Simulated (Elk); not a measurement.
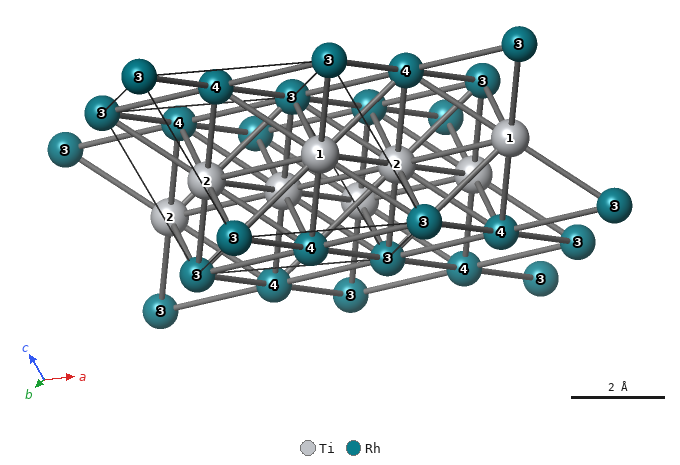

Fig. 1: The structure as given in the input (ball-and-stick view of the reduced cell, repeated 2 × 2 × 1, seen at an oblique angle; atoms are numbered from 1 in the order of the input). An atom can appear more than once, as a periodic image. Near neighbours in the periodic cell (some may lie outside the picture): Ti has 8 Rh at 2.70 Å and 4 Ti at 2.99 Å; Rh has 4 Rh at 2.99 Å and 8 Ti at 2.70 Å.

## Single-point calculation of TiRh

TiRh (4 atoms in the cell), computed with DFT, PBE, all-electron APW+lo, core hole, Dirac cores, scalar-relativistic bands, no spin polarisation (Elk 11.2.3 (patched build)).

The structure derives from an entry of the Crystallography Open Database. It belongs to a series of runs on one base structure; here: hole of 1 electron in 1s of atom 1 (Ti).

**Standard output**
```
┌─────────────────────────────────┐
│ Elk code version 11.2.3 started │
└─────────────────────────────────┘

Info(readinput): the functional depends on the density's gradient
 twice the muffin-tin radial points are taken where nrmtscf is not given

┌──────────────────┐
│ Current task : 0 │
└──────────────────┘

Info(findsymcrys): atomic basis shift (lattice) :
  0.7500000000      0.7500000000      0.7500000000
See GEOMETRY.OUT for new atomic positions

┌──────────────────┐
│ Elk code stopped │
└──────────────────┘
```

**INFO.OUT (set-up, first and last loops)**
```
┌─────────────────────────┐
│ Elk code version 11.2.3 │
└─────────────────────────┘

All units are atomic (Hartree, Bohr, etc.)

┌─────────────────────────────────────────────────┐
│ Ground-state run starting from atomic densities │
└─────────────────────────────────────────────────┘

Lattice vectors :
   0.000000000       5.646501660       6.330582517
   5.646501660       0.000000000       6.330582517
   5.646501660       5.646501660       0.000000000

Reciprocal lattice vectors :
 -0.5563785938      0.5563785938      0.4962564890
  0.5563785938     -0.5563785938      0.4962564890
  0.5563785938      0.5563785938     -0.4962564890

Unit cell volume      :    403.6756843
Brillouin zone volume :   0.6144789570

Muffin-tin inner radius fraction :   0.1000000000E-01

Nuclei treated as point charges

Species : 1 (Ti_h1)
 parameters loaded from : Ti_h1.in
 name : titanium
 nuclear charge    :   -22.00000000
 electronic charge :    22.00000000
 atomic mass :    87256.20317
 muffin-tin radius :    2.320000000
 number of radial points in muffin-tin :    749
 inner part over the whole radius :   0.9271053964E-02
 number on inner part of muffin-tin    :    529
 approximate nuclear radius :   0.6805665174E-04
 number of mesh points to nuclear radius :    258
 atomic positions (lattice), magnetic fields (Cartesian) :
  1 :   0.00000000  0.00000000  0.00000000    0.00000000  0.00000000  0.00000000

Species : 2 (Ti)
 parameters loaded from : Ti.in
 name : titanium
 nuclear charge    :   -22.00000000
 electronic charge :    22.00000000
 atomic mass :    87256.20317
 muffin-tin radius :    2.320000000
 number of radial points in muffin-tin :    749
 inner part over the whole radius :   0.9271053964E-02
 number on inner part of muffin-tin    :    529
 approximate nuclear radius :   0.6805665174E-04
 number of mesh points to nuclear radius :    258
 atomic positions (lattice), magnetic fields (Cartesian) :
  1 :   0.50000000  0.50000000  0.50000000    0.00000000  0.00000000  0.00000000

Species : 3 (Rh)
 parameters loaded from : Rh.in
 name : rhodium
 nuclear charge    :   -45.00000000
 electronic charge :    45.00000000
 atomic mass :    187585.2511
 muffin-tin radius :    2.510000000
 number of radial points in muffin-tin :    897
 inner part over the whole radius :   0.9355030209E-02
 number on inner part of muffin-tin    :    641
 approximate nuclear radius :   0.8524867730E-04
 number of mesh points to nuclear radius :    333
 atomic positions (lattice), magnetic fields (Cartesian) :
  1 :  -0.25000000 -0.25000000 -0.25000000    0.00000000  0.00000000  0.00000000
  2 :   0.25000000  0.25000000  0.25000000    0.00000000  0.00000000  0.00000000

Total number of atoms per unit cell :    4
Total muffin-tin volume :    237.0890358
 ratio of muffin-tin to unit cell volume :   0.5873255315

Spin treatment :
 spin-unpolarised

Number of Bravais lattice symmetries :   16
Number of crystal symmetries         :   16
Crystal has inversion symmetry
Real symmetric eigensolver will be used

k-point grid :      7     7     7
k-point offset :    0.000000000       0.000000000       0.000000000
k-point set is reduced with full crystal symmetry group
Total number of k-points :       40

Muffin-tin radius times maximum |G+k| :    7.000000000
 using average radius
Maximum |G+k| for APW functions       :    2.898550725
Maximum (1/2)|G+k|²                   :    4.200798152
Maximum |G| for potential and density :    12.00000000
Constant for pseudocharge density :    8
 order of it for each species :   15  15  15
 order of it for pair densities of each species (exact exchange by exxq0 0: 15) :    9   9  10
Radial integration step length :    4

G-vector grid sizes :     35    35    32
Number of G-vectors :    11757

Maximum angular momentum used for
 APW functions            :    8
 outer part of muffin-tin :    6
 inner part of muffin-tin :    3

Total nuclear charge    :   -134.0000000
Total core charge       :    75.00000000
Total valence charge    :    59.00000000
Total excess charge     :    0.000000000
Total electronic charge :    134.0000000

Effective Wigner radius, rₛ :   0.8959416525

Number of empty states         :     20
Total number of valence states :     50
Total number of core states    :     76

Third-order local-orbitals added for an l without core states : T
Total number of local-orbitals :     72

Exchange-correlation functional :     20     0     0
 Perdew-Burke-Ernzerhof, Phys. Rev. Lett. 77, 3865 (1996)
 gradient requirement :    1
 generalised gradient approximation (GGA)

Smearing type :    3
 Fermi-Dirac
Smearing width :   0.3000000000E-02
Effective electronic temperature (K) :    947.3250744

Mixing type :    3
 Broyden mixing, J. Phys. A: Math. Gen. 17, L317 (1984)

Kohn-Sham potential initialised from atomic data

┌──────────────────────────────┐
│ Self-consistent loop started │
└──────────────────────────────┘

┌─────────────────┐
│ Loop number : 1 │
└─────────────────┘

Energies :
 Fermi                       :     0.25400674859537
 sum of occupied eigenvalues :     -6563.6089501706
 electron kinetic            :      11495.338833499
 core electron kinetic       :      11061.866095178
 Coulomb                     :     -22235.927387044
 Coulomb potential           :     -17626.035198085
 nuclear-nuclear             :     -1482.9893822029
 electron-nuclear            :     -23927.007952257
 Hartree                     :      3174.0699474163
 Madelung                    :     -13422.909788001
 xc potential                :     -432.91258558417
 exchange                    :     -348.13813155405
 correlation                 :     -6.7717393595640
 electron entropic           :    -0.50097509726678E-02
 total energy                :     -11095.503434210

Charges :
 core                        :    75.00000000
 valence                     :    59.00000000
 interstitial                :    6.625701552
 muffin-tins (core leakage)
  species : 1 (Ti_h1)
   atom 1                    :    20.90922701     ( -0.6760710942E-06)
  species : 2 (Ti)
   atom 1                    :    20.33054066     ( -0.7500108001E-06)
  species : 3 (Rh)
   atom 1                    :    43.06726539     ( -0.1110921520E-05)
   atom 2                    :    43.06726539     ( -0.1110921520E-05)
 total in muffin-tins        :    127.3742984
 total calculated charge     :    133.9994329
 total charge                :    134.0000000
 error                       :   0.5670968814E-03

┌─────────────────┐
│ Loop number : 2 │
└─────────────────┘

Energies :
 Fermi                       :     0.25499008488765
 sum of occupied eigenvalues :     -6563.8600874279
 electron kinetic            :      11496.151244745
 core electron kinetic       :      11061.903000477
 Coulomb                     :     -22236.802338250
 Coulomb potential           :     -17624.759812021
 nuclear-nuclear             :     -1482.9893822029
 electron-nuclear            :     -23930.078594355
 Hartree                     :      3176.2656383079
 Madelung                    :     -13424.422432239
 xc potential                :     -435.25152015171
 exchange                    :     -348.18553688582
 correlation                 :     -6.7719085428613
 electron entropic           :    -0.48867462326267E-02
 total energy                :     -11095.613425680

Charges :
 core                        :    75.00000000
 valence                     :    59.00000000
 interstitial                :    6.595607163
 muffin-tins (core leakage)
  species : 1 (Ti_h1)
   atom 1                    :    20.81084230     ( -0.6760711102E-06)
  species : 2 (Ti)
   atom 1                    :    20.30675513     ( -0.7500118109E-06)
  species : 3 (Rh)
   atom 1                    :    43.14339770     ( -0.1111024300E-05)
   atom 2                    :    43.14339770     ( -0.1111024300E-05)
 total in muffin-tins        :    127.4043928
 total calculated charge     :    133.9994382
 total charge                :    134.0000000
 error                       :   0.5617747422E-03

RMS change in Kohn-Sham potential (target) :   0.3477965442     (  0.1000000000E-05)
Absolute change in total energy (target)   :   0.1099914702     (  0.1000000000E-04)

[... loops left out ...]

┌──────────────────┐
│ Loop number : 19 │
└──────────────────┘

Energies :
 Fermi                       :     0.35254717117411
 sum of occupied eigenvalues :     -6555.8278608186
 electron kinetic            :      11513.541752208
 core electron kinetic       :      11061.165775946
 Coulomb                     :     -22252.370139872
 Coulomb potential           :     -17605.326144415
 nuclear-nuclear             :     -1482.9893822029
 electron-nuclear            :     -23981.654338229
 Hartree                     :      3212.2735805599
 Madelung                    :     -13449.707067664
 xc potential                :     -464.04346861176
 exchange                    :     -349.47226031827
 correlation                 :     -6.7679778799145
 electron entropic           :    -0.57752241942410E-02
 total energy                :     -11095.074401086

Charges :
 core                        :    75.00000000
 valence                     :    59.00000000
 interstitial                :    5.705543106
 muffin-tins (core leakage)
  species : 1 (Ti_h1)
   atom 1                    :    20.32609404     ( -0.6760778497E-06)
  species : 2 (Ti)
   atom 1                    :    20.16476215     ( -0.7500582804E-06)
  species : 3 (Rh)
   atom 1                    :    43.90180035     ( -0.1112695990E-05)
   atom 2                    :    43.90180035     ( -0.1112695990E-05)
 total in muffin-tins        :    128.2944569
 total calculated charge     :    133.9994058
 total charge                :    134.0000000
 error                       :   0.5942066057E-03

RMS change in Kohn-Sham potential (target) :   0.4248379765E-06 (  0.1000000000E-05)
Absolute change in total energy (target)   :   0.3512941475E-05 (  0.1000000000E-04)

Convergence targets achieved

┌──────────────────┐
│ Loop number : 20 │
└──────────────────┘

Energies :
 Fermi                       :     0.35254710748967
 sum of occupied eigenvalues :     -6555.8278643022
 electron kinetic            :      11513.541744562
 core electron kinetic       :      11061.165774918
 Coulomb                     :     -22252.370135907
 Coulomb potential           :     -17605.326153652
 nuclear-nuclear             :     -1482.9893822029
 electron-nuclear            :     -23981.654320939
 Hartree                     :      3212.2735672342
 Madelung                    :     -13449.707059081
 xc potential                :     -464.04345521211
 exchange                    :     -349.47226014211
 correlation                 :     -6.7679778746595
 electron entropic           :    -0.57752246758266E-02
 total energy                :     -11095.074404587

Charges :
 core                        :    75.00000000
 valence                     :    59.00000000
 interstitial                :    5.705543153
 muffin-tins (core leakage)
  species : 1 (Ti_h1)
   atom 1                    :    20.32609512     ( -0.6760782760E-06)
  species : 2 (Ti)
   atom 1                    :    20.16476212     ( -0.7500574846E-06)
  species : 3 (Rh)
   atom 1                    :    43.90179980     ( -0.1112695227E-05)
   atom 2                    :    43.90179980     ( -0.1112695227E-05)
 total in muffin-tins        :    128.2944568
 total calculated charge     :    133.9994058
 total charge                :    134.0000000
 error                       :   0.5942067295E-03

┌──────────────────────────────┐
│ Self-consistent loop stopped │
└──────────────────────────────┘

Wrote STATE.OUT
```

**File EVALCORE.OUT**
```
Species :    1 (Ti_h1), atom :    1
 n =  1, l =  0, k =  1 :   -187.2717419
 n =  2, l =  0, k =  1 :   -20.96972756
 n =  2, l =  1, k =  1 :   -18.07613479
 n =  2, l =  1, k =  2 :   -17.82735560

Species :    2 (Ti), atom :    1
 n =  1, l =  0, k =  1 :   -178.3535612
 n =  2, l =  0, k =  1 :   -19.19187782
 n =  2, l =  1, k =  1 :   -15.92673005
 n =  2, l =  1, k =  2 :   -15.71464675

Species :    3 (Rh), atom :    1
 n =  1, l =  0, k =  1 :   -845.7381338
 n =  2, l =  0, k =  1 :   -122.1800182
 n =  2, l =  1, k =  1 :   -113.0854971
 n =  2, l =  1, k =  2 :   -107.7707093
 n =  3, l =  0, k =  1 :   -21.44082423
 n =  3, l =  1, k =  1 :   -17.88193803
 n =  3, l =  1, k =  2 :   -16.96745493
 n =  3, l =  2, k =  2 :   -10.66911663
 n =  3, l =  2, k =  3 :   -10.48873709

Species :    3 (Rh), atom :    2
 n =  1, l =  0, k =  1 :   -845.7381338
 n =  2, l =  0, k =  1 :   -122.1800182
 n =  2, l =  1, k =  1 :   -113.0854971
 n =  2, l =  1, k =  2 :   -107.7707093
 n =  3, l =  0, k =  1 :   -21.44082423
 n =  3, l =  1, k =  1 :   -17.88193803
 n =  3, l =  1, k =  2 :   -16.96745493
 n =  3, l =  2, k =  2 :   -10.66911663
 n =  3, l =  2, k =  3 :   -10.48873709
```

**File LINENGY.OUT**
```
Species : 1 (Ti_h1), atom : 1
 APW functions :
  l = 0, energy derivative = 0 :   0.1500000000
  l = 1, energy derivative = 0 :   0.1500000000
  l = 2, energy derivative = 0 :   0.1500000000
  l = 3, energy derivative = 0 :   0.1500000000
  l = 4, energy derivative = 0 :   0.1500000000
  l = 5, energy derivative = 0 :   0.1500000000
  l = 6, energy derivative = 0 :   0.1500000000
  l = 7, energy derivative = 0 :   0.1500000000
  l = 8, energy derivative = 0 :   0.1500000000
 local-orbital functions :
  l.o. = 1, l = 0, energy derivative = 0 :   0.1500000000
  l.o. = 1, l = 0, energy derivative = 1 :   0.1500000000
  l.o. = 2, l = 1, energy derivative = 0 :   0.1500000000
  l.o. = 2, l = 1, energy derivative = 1 :   0.1500000000
  l.o. = 3, l = 2, energy derivative = 0 :   0.1500000000
  l.o. = 3, l = 2, energy derivative = 1 :   0.1500000000
  l.o. = 4, l = 0, energy derivative = 0 :   0.1500000000
  l.o. = 4, l = 0, energy derivative = 0 :   -1.936034468
  l.o. = 5, l = 1, energy derivative = 0 :   0.1500000000
  l.o. = 5, l = 1, energy derivative = 0 :   -1.052521717
  l.o. = 6, l = 2, energy derivative = 0 :   0.1500000000
  l.o. = 6, l = 2, energy derivative = 1 :   0.1500000000
  l.o. = 6, l = 2, energy derivative = 2 :   0.1500000000

Species : 2 (Ti), atom : 1
 APW functions :
  l = 0, energy derivative = 0 :   0.1500000000
  l = 1, energy derivative = 0 :   0.1500000000
  l = 2, energy derivative = 0 :   0.1500000000
  l = 3, energy derivative = 0 :   0.1500000000
  l = 4, energy derivative = 0 :   0.1500000000
  l = 5, energy derivative = 0 :   0.1500000000
  l = 6, energy derivative = 0 :   0.1500000000
  l = 7, energy derivative = 0 :   0.1500000000
  l = 8, energy derivative = 0 :   0.1500000000
 local-orbital functions :
  l.o. = 1, l = 0, energy derivative = 0 :   0.1500000000
  l.o. = 1, l = 0, energy derivative = 1 :   0.1500000000
  l.o. = 2, l = 1, energy derivative = 0 :   0.1500000000
  l.o. = 2, l = 1, energy derivative = 1 :   0.1500000000
  l.o. = 3, l = 2, energy derivative = 0 :   0.1500000000
  l.o. = 3, l = 2, energy derivative = 1 :   0.1500000000
  l.o. = 4, l = 0, energy derivative = 0 :   0.1500000000
  l.o. = 4, l = 0, energy derivative = 0 :   -1.755649315
  l.o. = 5, l = 1, energy derivative = 0 :   0.1500000000
  l.o. = 5, l = 1, energy derivative = 0 :  -0.8779913016
  l.o. = 6, l = 2, energy derivative = 0 :   0.1500000000
  l.o. = 6, l = 2, energy derivative = 1 :   0.1500000000
  l.o. = 6, l = 2, energy derivative = 2 :   0.1500000000

Species : 3 (Rh), atom : 1
 APW functions :
  l = 0, energy derivative = 0 :   0.1500000000
  l = 1, energy derivative = 0 :   0.1500000000
  l = 2, energy derivative = 0 :   0.1500000000
  l = 3, energy derivative = 0 :   0.1500000000
  l = 4, energy derivative = 0 :   0.1500000000
  l = 5, energy derivative = 0 :   0.1500000000
  l = 6, energy derivative = 0 :   0.1500000000
  l = 7, energy derivative = 0 :   0.1500000000
  l = 8, energy derivative = 0 :   0.1500000000
 local-orbital functions :
  l.o. = 1, l = 0, energy derivative = 0 :   0.1500000000
  l.o. = 1, l = 0, energy derivative = 1 :   0.1500000000
  l.o. = 2, l = 1, energy derivative = 0 :   0.1500000000
  l.o. = 2, l = 1, energy derivative = 1 :   0.1500000000
  l.o. = 3, l = 2, energy derivative = 0 :   0.1500000000
  l.o. = 3, l = 2, energy derivative = 1 :   0.1500000000
  l.o. = 4, l = 0, energy derivative = 0 :   0.1500000000
  l.o. = 4, l = 0, energy derivative = 0 :   -2.542927793
  l.o. = 5, l = 1, energy derivative = 0 :   0.1500000000
  l.o. = 5, l = 1, energy derivative = 0 :   -1.361973630
  l.o. = 6, l = 2, energy derivative = 0 :   0.1500000000
  l.o. = 6, l = 2, energy derivative = 0 :   0.3191588938

Species : 3 (Rh), atom : 2
 APW functions :
  l = 0, energy derivative = 0 :   0.1500000000
  l = 1, energy derivative = 0 :   0.1500000000
  l = 2, energy derivative = 0 :   0.1500000000
  l = 3, energy derivative = 0 :   0.1500000000
  l = 4, energy derivative = 0 :   0.1500000000
  l = 5, energy derivative = 0 :   0.1500000000
  l = 6, energy derivative = 0 :   0.1500000000
  l = 7, energy derivative = 0 :   0.1500000000
  l = 8, energy derivative = 0 :   0.1500000000
 local-orbital functions :
  l.o. = 1, l = 0, energy derivative = 0 :   0.1500000000
  l.o. = 1, l = 0, energy derivative = 1 :   0.1500000000
  l.o. = 2, l = 1, energy derivative = 0 :   0.1500000000
  l.o. = 2, l = 1, energy derivative = 1 :   0.1500000000
  l.o. = 3, l = 2, energy derivative = 0 :   0.1500000000
  l.o. = 3, l = 2, energy derivative = 1 :   0.1500000000
  l.o. = 4, l = 0, energy derivative = 0 :   0.1500000000
  l.o. = 4, l = 0, energy derivative = 0 :   -2.542927793
  l.o. = 5, l = 1, energy derivative = 0 :   0.1500000000
  l.o. = 5, l = 1, energy derivative = 0 :   -1.361973630
  l.o. = 6, l = 2, energy derivative = 0 :   0.1500000000
  l.o. = 6, l = 2, energy derivative = 0 :   0.3191588938
```

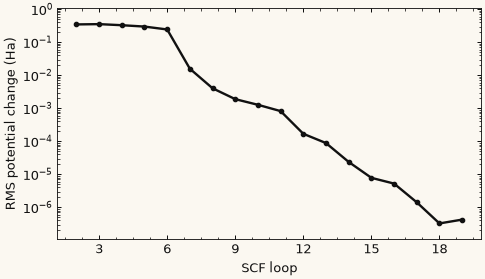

Fig. 2: Convergence of the self-consistent field: RMS potential change against the SCF loop. The residual falls almost steadily, with no more than small rises.

This output came from the following input.

**Input file (elk.in)**
```
tasks
  0

xctype
  20

rgkmax
  7.0

gmaxvr
  12.0

lmaxapw
  8

lmaxo
  6

lmaxi
  3

nrmtscf
  1.5

nempty
  5

epspot
  1e-06

epsengy
  1e-05

maxscl
  120

lradstp
  4

swidth
  0.003

sppath
  './'

avec
  0.00000000000 5.64650166038 6.33058251750
  5.64650166038 0.00000000000 6.33058251750
  5.64650166038 5.64650166038 0.00000000000

atoms
  3
  'Ti_h1.in'
  1
  0.250000000000 0.250000000000 0.250000000000   0.000 0.000 0.000
  'Ti.in'
  1
  0.750000000000 0.750000000000 0.750000000000   0.000 0.000 0.000
  'Rh.in'
  2
  0.000000000000 0.000000000000 0.000000000000   0.000 0.000 0.000
  0.500000000000 0.500000000000 0.500000000000   0.000 0.000 0.000

ngridk
  7 7 7
```

Launch command:
```bash
OMP_NUM_THREADS=1 elk
```

**Summary**

| quantity | value |
| --- | --- |
| outcome | converged |
| space group (tolerance 0.01 Å) | P4/mmm (123) |
| total energy | −11095.074405 hartree |
| Fermi energy | 0.352547 hartree |
| hardware | 1 thread of AMD EPYC (Zen 3), 32 GiB of memory available, shared host |
| wall time | 31 s |
| peak memory | 0.08 GiB |
